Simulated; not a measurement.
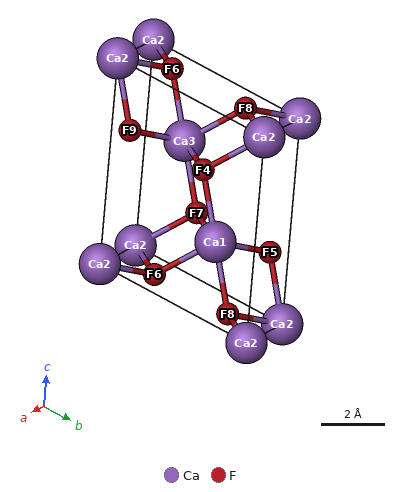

Fig. 1: The structure as given in the input (ball-and-stick view of the cell of the calculation, seen slightly off an axis; atoms are numbered from 1 in the order of the input). An atom can appear more than once, as a periodic image.

Run report: CaF2, geometry relaxation

- system: CaF2 (9 atoms in the cell)
- method: DFT r2SCAN, scalar-relativistic, plane waves, PAW, no spin polarisation

The structure derives from a Materials Project entry. It belongs to a series of runs on one base structure; here: 0 of 3 Ca sites taken by Ba, cell and atoms relaxed. Figures and captions count atoms from 1; the log counts them from 0 in places.

## The input
```yaml
crystal:
  lattice:
    - [0.0, 2.719608187, -2.719608187]
    - [5.4392163739, 0.0, 0.0]
    - [-2.719608187, -5.4392163739, -2.719608187]
  atoms:
    - { symbol: Ca, position: [0.6666666667, 0.6666666667, 0.3333333333] }
    - { symbol: Ca, position: [0.0, 0.0, 0.0] }
    - { symbol: Ca, position: [0.3333333333, 0.3333333333, 0.6666666667] }
    - { symbol: F, position: [0.8333333333, 0.5833333333, 0.6666666667] }
    - { symbol: F, position: [0.1666666667, 0.9166666667, 0.3333333333] }
    - { symbol: F, position: [0.5, 0.25, 0.0] }
    - { symbol: F, position: [0.1666666667, 0.4166666667, 0.3333333333] }
    - { symbol: F, position: [0.5, 0.75, 0.0] }
    - { symbol: F, position: [0.8333333333, 0.0833333333, 0.6666666667] }
basis:
  ecutwfc: 500
kpoints:
  mp_grid: { grid: [6, 6, 6] }
hamiltonian:
  xc: r2scan
scf:
  occupations: { method: gaussian, width: 0.02 }
output:
  forces: true
  stress: true
  eigenvalues: true
relax:
  adjacent_minimum: "off"
  f_tol: 0.015
  max_steps: 60
  cell: { stress_tol: 0.15 }
```

Run as:
```bash
dft run input.yaml --threads 2 --pin off --max-ram 5120MiB --backend cpu --events-out ev --progress --plain --runs-dir out
```

## The program's output
```
Engine: dft, aarch64-unknown-linux-gnu
Pseudopotentials: kind: paw
Pseudopotential: Ca, paw, valence charge 10, recommended cutoff 500 eV (meta_gga), Ca.paw
Pseudopotential: F, paw, valence charge 7, recommended cutoff 500 eV (meta_gga), F.paw
Functional definition: r2SCAN
  parameter k0 = 0.174
  parameter k1 = 0.065
  parameter a1 = 4.9479
  exchange = r2scan_x(k0 = k0, k1 = k1, a1 = a1)
  correlation = r2scan_c
Crystal: 9 atoms, lattice volume = 120.690 Å³
Basis set: ecut = 500 eV, 3027 PW (Γ), exchange–correlation on 120×160×200 points (64 copies of the dense FFT grid, shifted against one another)
Bands: 45, of which v1, the nominal top of the filled ones, is band 36 counted from 1 (35 counted from 0)
Symmetry: 24 space group operations
Space group: Fm-3m (ITA 225), of the structure as read, at distance tolerance 4.9e-5 Å
k-points: 46 of 216
Non-local potential: Ca, projectors of the file, l = 0: 3, l = 1: 2, l = 2: 2
Non-local potential: F, projectors of the file, l = 0: 2, l = 1: 2, l = 2: 1
PAW form: soft (Blöchl's): semilocal exchange-correlation on the pseudo side does not see the compensation charge
PAW frozen core: Ca, regenerated for the run's functional (the file was generated under x = pbe(κ = 0.804, μ = 0.2195149727645171), c = pbe(β = 0.06672455060314922))
PAW frozen core: F, regenerated for the run's functional (the file was generated under x = pbe(κ = 0.804, μ = 0.2195149727645171), c = pbe(β = 0.06672455060314922))
PAW one-centre angular grid: Ca, 302 points (default); XC on 160 Gauss nodes
PAW one-centre angular grid: F, 302 points (default); XC on 160 Gauss nodes
Initial density: superposition of atomic densities (neutral atoms: chi_scale 0, normalization atom), corrected by the library's trained network
Initial wavefunctions: pseudopotential atomic-orbital guess
Functional: x = r2scan, c = r2scan; τ floored in thin density (d = 2e-4 eV/Å³)
SCF iter   1: F=—  HF=-10344.147074 eV  |F-HF|=—  |Δ(HF+E_count)|=         —  Δρ=9.82e-3  dr2=1.11e-1  dr2_τ=2.09e-1  ethr=1.77e-3  ⟨swp⟩=9.7  Hψ=10491  notcnv=0  defer=1
preconditioner: auto → Resta (q_TF=auto, 2.503 Å⁻¹)  ε∞=3.0  [insulator: Δε(μ)=8.317 eV  Ē_g=19.527 eV  σ=0.020 eV  W_gap=1.00  n_scr=34 (ndim 8)  ℏωp=27.5 eV  f_vac=0.114  D(μ)=0.00/eV (n_scr^D=0)  ε∞_Penn≈3.0]
SCF iter   2: F=—  HF=-10344.361898 eV  |F-HF|=—  |Δ(HF+E_count)|=   2.15e-1  Δρ=4.13e-3  dr2=1.12e-2  dr2_τ=2.14e-3  ethr=1.54e-4  ⟨swp⟩=3.0  Hψ=4342  notcnv=0  defer=148
SCF iter   3: F=—  HF=-10344.359524 eV  |F-HF|=—  |Δ(HF+E_count)|=   2.37e-3  Δρ=1.53e-3  dr2=1.89e-3  dr2_τ=2.22e-4  ethr=1.56e-5  ⟨swp⟩=2.8  Hψ=3513  notcnv=0  defer=148
SCF iter   4: F=—  HF=-10344.359016 eV  |F-HF|=—  |Δ(HF+E_count)|=   5.08e-4  Δρ=3.14e-4  dr2=5.76e-5  dr2_τ=1.35e-5  ethr=2.62e-6  ⟨swp⟩=2.0  Hψ=3430  notcnv=0  defer=148
SCF iter   5: F=—  HF=-10344.359017 eV  |F-HF|=—  |Δ(HF+E_count)|=   1.39e-6  Δρ=3.72e-5  dr2=1.30e-6  dr2_τ=2.11e-7  ethr=7.99e-8  ⟨swp⟩=2.0  Hψ=3600  notcnv=0  defer=148
SCF iter   6: F=—  HF=-10344.359018 eV  |F-HF|=—  |Δ(HF+E_count)|=   7.88e-7  Δρ=9.61e-6  dr2=1.25e-7  dr2_τ=5.64e-9  ethr=1.39e-10  ⟨swp⟩=11.8  Hψ=10884  notcnv=0
SCF iter   7: F=-10344.359018 eV  HF=-10344.359018 eV  |F-HF|=1.35e-9  |Δ(HF+E_count)|=   1.27e-8  Δρ=1.62e-6  dr2=3.37e-9  dr2_τ=2.59e-10  ethr=1.39e-10  ⟨swp⟩=4.3  Hψ=6628  notcnv=0
SCF 1 converged in 7 iterations: F = -10344.359018 eV  dr2 = 3.37e-9
  greatest PAW one-centre occupation: 0.995 electrons in one spin orbital (limit 2), on the Ca atom at site 2 (counted from 0), in its partial waves of l = 0
relax step   1: F+E_penalty+E_count = -10344.35901820 eV  Δ(F+E_penalty+E_count) = +0.000e0 eV  max|allowed force component| = 4.827e-7 eV/Å  Δτ_max = 0.0000 Å  P = -0.001 GPa  Ω = 120.690 Å³  (7 SCF iters, dr2 threshold 1.00e-7 eV, accepted)
Initial density: handed on by an earlier stage of this run
Initial wavefunctions: pseudopotential atomic-orbital guess (no wavefunctions were taken with the density)
iter 1 solved again at ethr=3.98e-9 eV; its pass at ethr=3.10e-3 eV (dr2=2.87e-6 eV) is discarded
SCF iter   1: F=—  HF=-10344.359017 eV  |F-HF|=—  |Δ(HF+E_count)|=         —  Δρ=1.58e-6  dr2=3.23e-9  dr2_τ=2.52e-10  ethr=3.98e-9  ⟨swp⟩=4.4  Hψ=17160  notcnv=0
preconditioner: auto → Resta (q_TF=auto, 2.503 Å⁻¹)  ε∞=3.0  [insulator: Δε(μ)=8.032 eV  Ē_g=19.280 eV  σ=0.020 eV  W_gap=1.00  n_scr=34 (ndim 8)  ℏωp=27.5 eV  f_vac=0.117  D(μ)=0.00/eV (n_scr^D=0)  ε∞_Penn≈3.0]
SCF iter   2: F=—  HF=-10344.359018 eV  |F-HF|=—  |Δ(HF+E_count)|=   9.91e-7  Δρ=8.64e-7  dr2=9.59e-10  dr2_τ=8.40e-11  ethr=4.49e-12  ⟨swp⟩=2.0  Hψ=3186  notcnv=0
SCF iter   3: F=-10344.359018 eV  HF=-10344.359018 eV  |F-HF|=1.35e-10  |Δ(HF+E_count)|=  6.57e-10  Δρ=3.39e-7  dr2=2.03e-10  dr2_τ=1.05e-11  ethr=1.13e-12  ⟨swp⟩=6.5  Hψ=7557  notcnv=0
SCF 2 converged in 3 iterations: F = -10344.359018 eV  dr2 = 2.03e-10
relax step   2: F+E_penalty+E_count = -10344.35901820 eV  Δ(F+E_penalty+E_count) = -1.004e-9 eV  max|allowed force component| = 3.822e-7 eV/Å  Δτ_max = 0.0000 Å  P = -0.001 GPa  Ω = 120.690 Å³  stress off target by 1.39e-3 GPa  SCF on the basis re-selected at this cell (its energy is not comparable with the rows above)  (3 SCF iters)
```

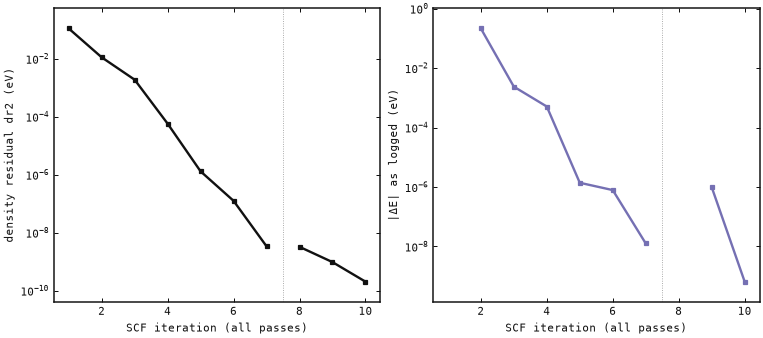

Fig. 2: Convergence of the self-consistent field: density residual dr2 and size of the energy change against the SCF iteration. The dotted lines part the SCF passes of the relaxation: geometry steps, rejected trials and re-solves on a re-selected basis. The passes take 7 and 3 iterations.

```
basis re-selected at this cell: Δ(F+E_penalty+E_count) = -1.004e-9 eV, ΔP = +0.000 GPa vs the last step (what re-selecting the basis moved, of the pressure what is left beyond the Pulay correction that the steps carried, after the strain that the cell walked since its last selection, with what the two solves' SCF thresholds leave and, on support functions, any second-order correction that the steps lacked; it is no measure of the basis error at this ecutwfc). This SCF's stress stands 1.39e-3 GPa from its target on what of the cell is left free (relax.cell.stress_tol is 1.50e-1 GPa) and its largest allowed force component is 3.82e-7 eV/Å (relax.f_tol is 1.50e-2 eV/Å): within both
SCF converged after 3 iterations
Free energy (F): -10344.359018 eV
Harris-Foulkes:  -10344.359018 eV  (|F-HF|=1.35e-10)
Internal energy: -10344.359018 eV  (E = F + TS)
E sigma→0 (E₀):  -10344.359018 eV
Fermi energy:    6.882476 eV
--- Per-component energies (eV) ---
  E_band       = -618.949758
  E_kinetic    = 2091.279307
  E_local      = -5340.738210  (includes V_loc(G=0)·N_el)
  E_nonlocal   = 625.227377
  E_hartree    = 1903.829942
  E_xc         = -892.527585
  E_vxc        = -1288.498181  (∫ρ·V_xc dr)
  E_paw        = -3809.889168  (= ΣΔE_a)
  E_vpaw       = -600.574445  (= ΣTr[D̂ρ^β])
  E_aug_tail   = 0.006441  (compensation charges beyond the density's cutoff)
  E_vtau       = 86.688020  (kinetic-family band-sum trace: ∫τ·v_τ [+ j·A + Jᵃ·Aᵃ] dr)
  E_ewald      = -4920.696778
  E_core_change = -0.850345  (= ΣΔE_core)
  E_smearing   = -0.000000  (= −TS)
  E_closure    = 0.000000  (closes the sum)
  Σ components = -10344.359018   (vs F -10344.359018, Δ=0.00e0)
--- Forces (eV/Å), atoms counted from 1 ---
  atom   1  Ca     0.00000000    -0.00000000    -0.00000000
  atom   2  Ca     0.00000000     0.00000000     0.00000000
  atom   3  Ca     0.00000000     0.00000000    -0.00000000
  atom   4  F      0.00000038    -0.00000000    -0.00000000
  atom   5  F      0.00000038    -0.00000000    -0.00000000
  atom   6  F      0.00000038    -0.00000000    -0.00000000
  atom   7  F     -0.00000038     0.00000000     0.00000000
  atom   8  F     -0.00000038     0.00000000     0.00000000
  atom   9  F     -0.00000038     0.00000000     0.00000000
  max |Σ_I F_I| component: 6.14e-19 eV/Å
--- Stress (GPa, compression-positive) ---
       -0.001311       0.000000       0.000000
        0.000000      -0.001290       0.000099
        0.000000       0.000099      -0.001290
  P = ⅓ Tr σ = -0.0013 GPa (-0.013 kbar)
--- Band table (eV; the first three rows and the last of 46) ---
  k-point 0: bands = ["-34.3185", "-34.2740", "-34.2740", "-18.2253", "-18.1832", "-18.1832", "-18.0949", "-18.0949", "-17.4598", "-14.4528", "-14.4528", "-14.3790", "-14.3790", "-14.3790", "-14.2177", "-14.2177", "-14.0528", "-14.0528", "0.5599", "0.5599", "0.7320", "0.7320", "0.7320", "1.1166", "1.1166", "1.4560", "1.4560", "2.0272", "2.0272", "2.3265", "2.3265", "2.6057", "2.6057", "2.6057", "2.7117", "2.7117", "10.8983", "12.0742", "12.0742", "12.9089", "12.9089", "13.3941", "13.3941", "13.6942", "13.6942"]
  k-point 1: bands = ["-34.3158", "-34.2792", "-34.2717", "-18.3389", "-18.2415", "-18.2192", "-17.9979", "-17.9441", "-17.4796", "-14.4708", "-14.4328", "-14.3846", "-14.3811", "-14.3487", "-14.3336", "-14.1901", "-14.1442", "-13.9218", "0.3539", "0.7264", "0.7493", "0.7804", "0.8125", "1.1248", "1.2251", "1.3104", "1.6548", "1.7282", "2.0819", "2.2788", "2.4453", "2.4868", "2.5455", "2.6112", "2.6664", "2.7893", "11.1148", "11.8790", "12.2673", "12.9092", "12.9397", "13.1991", "13.5390", "13.6054", "13.7811"]
  k-point 2: bands = ["-34.3081", "-34.2874", "-34.2711", "-18.4419", "-18.2900", "-18.2776", "-17.8159", "-17.8121", "-17.5425", "-14.4833", "-14.4426", "-14.4139", "-14.3899", "-14.3874", "-14.3024", "-14.2730", "-14.1363", "-13.8279", "0.1948", "0.7884", "0.8048", "0.9215", "1.0386", "1.1705", "1.2227", "1.4211", "1.4761", "1.7388", "1.8938", "2.1858", "2.3803", "2.4471", "2.4924", "2.6244", "2.6496", "2.8483", "11.6733", "11.7193", "12.4065", "12.9199", "13.0153", "13.0519", "13.4269", "13.5894", "13.7766"]
  k-point 45: bands = ["-34.2815", "-34.2780", "-34.2714", "-18.2606", "-18.2263", "-18.1593", "-18.1479", "-18.0019", "-17.9187", "-14.4874", "-14.4434", "-14.4277", "-14.3832", "-14.2863", "-14.1139", "-14.1015", "-14.0304", "-13.9859", "0.6117", "0.7155", "0.9217", "1.0215", "1.1399", "1.3066", "1.4578", "1.5444", "1.7977", "1.8180", "1.8288", "1.8978", "2.0383", "2.1864", "2.2829", "2.4002", "2.5892", "2.7488", "12.0026", "12.3838", "12.8001", "13.1487", "13.2573", "13.4731", "13.6466", "13.7094", "13.8026"]
--- Relaxed structure (1 steps of the walk, 1 accepted, 1 SCFs on fresh bases) ---
  F+E_penalty+E_count = -10344.35901820 eV   max|allowed force component| = 3.822e-7 eV/Å   (the final SCF, on the basis selected at the relaxed cell)
  cell:  # Å, volume = 120.6897 Å³
    - [5.1070324889479996e-23, 2.7196081870166666, -2.7196081869833333]
    - [5.4392163739, -1.6666630718760365e-11, -1.6666630718862506e-11]
    - [-2.719608186975, -5.4392163739249995, -2.719608186975]
  atoms:
    - { symbol: Ca, position: [0.6666666666666665, 0.6666666666666666, 0.33333333333333326] }
    - { symbol: Ca, position: [0.0, 0.0, -0.0] }
    - { symbol: Ca, position: [0.33333333333333315, 0.33333333333333326, 0.6666666666666665] }
    - { symbol: F, position: [0.8333333333333331, 0.5833333333333331, 0.6666666666666665] }
    - { symbol: F, position: [0.16666666666666666, 0.9166666666666664, 0.33333333333333326] }
    - { symbol: F, position: [0.4999999999999999, 0.25, -2.7755575615628914e-17] }
    - { symbol: F, position: [0.1666666666666666, 0.4166666666666666, 0.33333333333333326] }
    - { symbol: F, position: [0.49999999999999994, 0.75, 0.0] }
    - { symbol: F, position: [0.8333333333333331, 0.08333333333333331, 0.6666666666666664] }
```

## Trajectory as extended XYZ (Å, eV, eV/Å), 2 frames, from step=1 to step=2
```
9
Lattice="0.0000 2.7196 -2.7196 5.4392 0.0000 0.0000 -2.7196 -5.4392 -2.7196" Properties=species:S:1:pos:R:3:forces:R:3 step=1 energy=-10344.35902 pressure_GPa=-0.00
Ca    2.7196    0.0000   -2.7196    0.0000   0.0000   0.0000
Ca    0.0000    0.0000    0.0000    0.0000   0.0000   0.0000
Ca    0.0000   -2.7196   -2.7196    0.0000   0.0000   0.0000
F     1.3598   -1.3598   -4.0794    0.0000   0.0000   0.0000
F     4.0794   -1.3598   -1.3598    0.0000   0.0000   0.0000
F     1.3598    1.3598   -1.3598    0.0000   0.0000   0.0000
F     1.3598   -1.3598   -1.3598    0.0000   0.0000   0.0000
F     4.0794    1.3598   -1.3598    0.0000   0.0000   0.0000
F    -1.3598   -1.3598   -4.0794    0.0000   0.0000   0.0000
9
Lattice="0.0000 2.7196 -2.7196 5.4392 0.0000 0.0000 -2.7196 -5.4392 -2.7196" Properties=species:S:1:pos:R:3:forces:R:3 step=2 energy=-10344.35902 pressure_GPa=-0.00
Ca    2.7196    0.0000   -2.7196    0.0000   0.0000   0.0000
Ca    0.0000    0.0000    0.0000    0.0000   0.0000   0.0000
Ca    0.0000   -2.7196   -2.7196    0.0000   0.0000   0.0000
F     1.3598   -1.3598   -4.0794    0.0000   0.0000   0.0000
F     4.0794   -1.3598   -1.3598    0.0000   0.0000   0.0000
F     1.3598    1.3598   -1.3598    0.0000   0.0000   0.0000
F     1.3598   -1.3598   -1.3598    0.0000   0.0000   0.0000
F     4.0794    1.3598   -1.3598    0.0000   0.0000   0.0000
F    -1.3598   -1.3598   -4.0794    0.0000   0.0000   0.0000
```

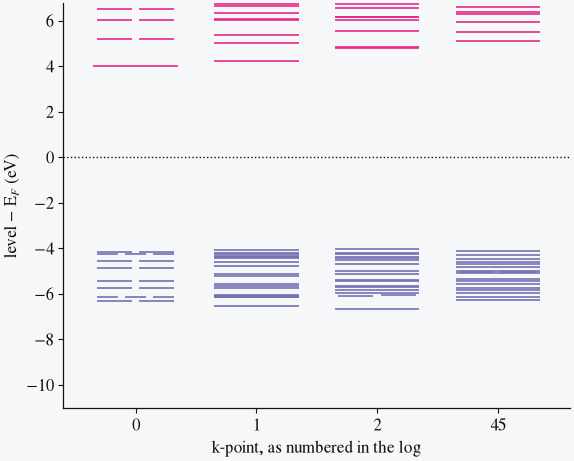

Fig. 3: Kohn–Sham levels near the Fermi level (dotted) at the few k-points that the log prints; levels within 0.02 eV of each other stand side by side. Among these points the highest filled and lowest empty levels are 8.05 eV apart; the gap on the full mesh, 8.03 eV, has an edge at a point that isn't printed.

## Key numbers

```json
{"quantity": "outcome", "value": "converged"}
{"quantity": "space group (tolerance 0.01 Å)", "value": "Fm-3m (225)"}
{"quantity": "electrons treated", "value": "72"}
{"quantity": "free energy", "value": "−10344.3590 eV"}
{"quantity": "Fermi energy", "value": "6.882 eV"}
{"quantity": "gap on the k-point mesh", "value": "8.03 eV"}
{"quantity": "pressure", "value": "0.00 GPa"}
{"quantity": "final volume", "value": "120.69 Å³"}
{"quantity": "largest force (length of the vector) at the end", "value": "under 0.001 eV/Å"}
{"quantity": "final cell", "value": "a = 3.846 Å, b = 5.439 Å, c = 6.662 Å, α = 114.09°, β = 106.78°, γ = 90.00°"}
{"quantity": "hardware", "value": "2 threads of Arm Neoverse V2, 24 GiB of memory available, shared host"}
{"quantity": "wall time", "value": "30 s (CPU time 59 s)"}
{"quantity": "peak memory", "value": "0.76 GiB"}
```
